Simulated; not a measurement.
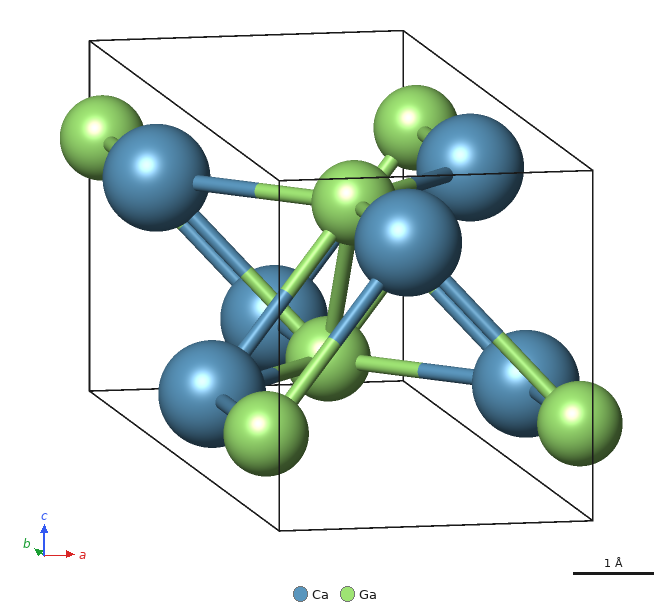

The figure gives a ball-and-stick picture of the atoms, viewed slightly off an axis. Thin lines show the conventional unit cell, with boundary atoms drawn in all their periodic places. Cell: a = 4.03 Å, b = 11.59 Å, c = 4.46 Å, α = 90.00°, β = 90.00°, γ = 90.00°.

The model was built from a structure listed in the Materials Project. Earlier steps of the study may have refined or changed the cell and positions. A calculation with the program used it as input.

Q: Characterise what is shown.

A: The material is CaGa. Its lattice is base-centred orthorhombic, its space group Cmcm (No. 63). In the cell are 4 Ca, 4 Ga, which makes 4 formula units. Each Ca has seven Ga at about 3.1 to 3.3 Å. Each Ga atom is coordinated by seven Ca and two Ga (about 3.1 to 3.3 Å to Ca, 2.7 Å to Ga). The bonds build a three-dimensional framework.

Theory: DFT PBE, scalar-relativistic, plane waves, PAW. Numerical settings: a cutoff energy of 420 eV, k-points about 0.17 Å⁻¹ apart, Gaussian smearing of 0.1 eV, no spin polarisation.

Q: Predict the gap.

A: No gap: in this calculation bands cross the Fermi level.

Q: How are the electrons shared out in a Bader analysis?

A: Ca +1.25 e; Ga -1.25 e.

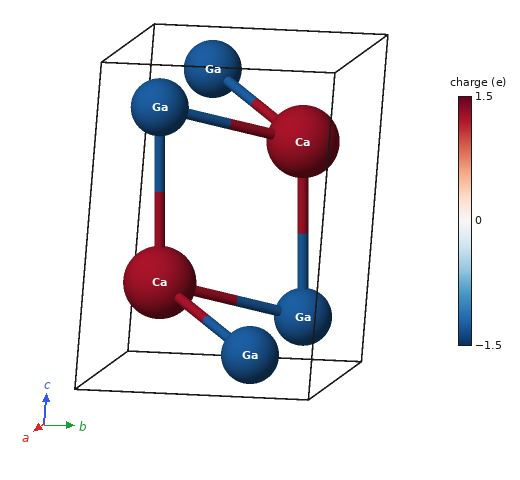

The atoms coloured by those charges. The run's cell of 4 atoms is drawn in a reduced setting, so axes and origin can differ from the first picture.

Q: Do the forces and the stress vanish for this geometry?

A: Yes. All forces vanish to within 0.01 eV/Å. The pressure is 0.0 GPa, close to zero.

Timing: the PBE single point behind this (4 atoms in its input) took 2.3 min (wall time) on one thread (processor not recorded). The program was a development build.
